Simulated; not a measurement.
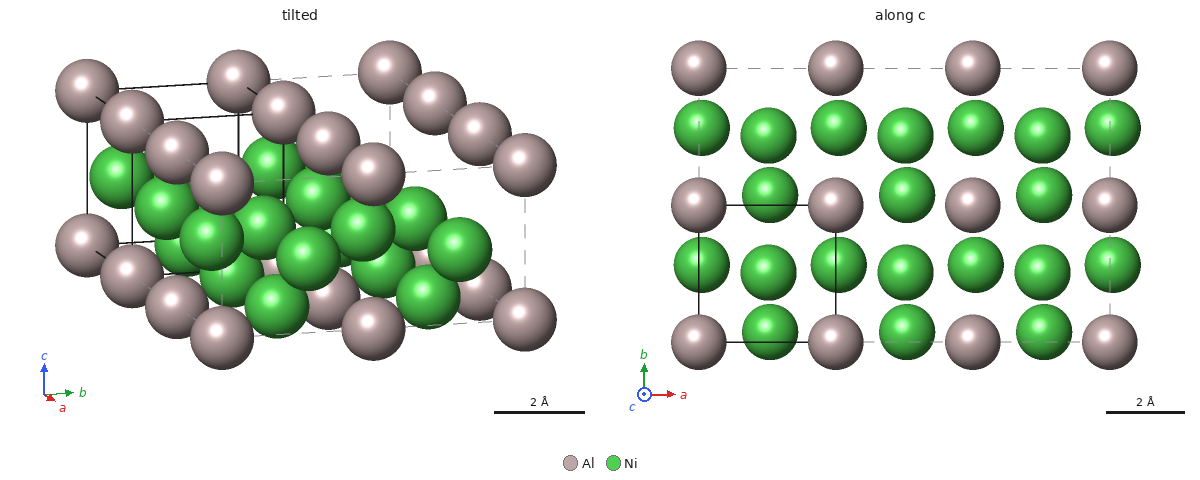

View slightly off an axis and along the c axis, drawn as a spheres-only model. One unit cell is drawn solid; the view covers 3×2×1 cells. Cell: a = 3.519 Å, b = 3.519 Å, c = 3.519 Å, α = 90.00°, β = 90.00°, γ = 90.00°.

State composition, symmetry and coordination.

It has the composition AlNi3. Space group: P1, with no symmetry beyond the lattice. Atoms per cell: 4 (1 Al, 3 Ni).

Origin of the cell: a structure listed in the Materials Project. The cell was then strained or its atoms displaced on purpose. A calculation with the program used it as input.

At this level of theory the cell isn't at rest (compressed, at 7 GPa and force components up to 2.3 eV/Å), so its distances can differ from those at equilibrium, the more so the softer the solid.

Run time: the PBEsol single point behind this (4 atoms in its input) took 3.3 min (wall time) on 2 threads of Intel Xeon 6975P-C (Granite Rapids), with a peak memory of 3.3 GiB. The host was shared, and the program was a development build.
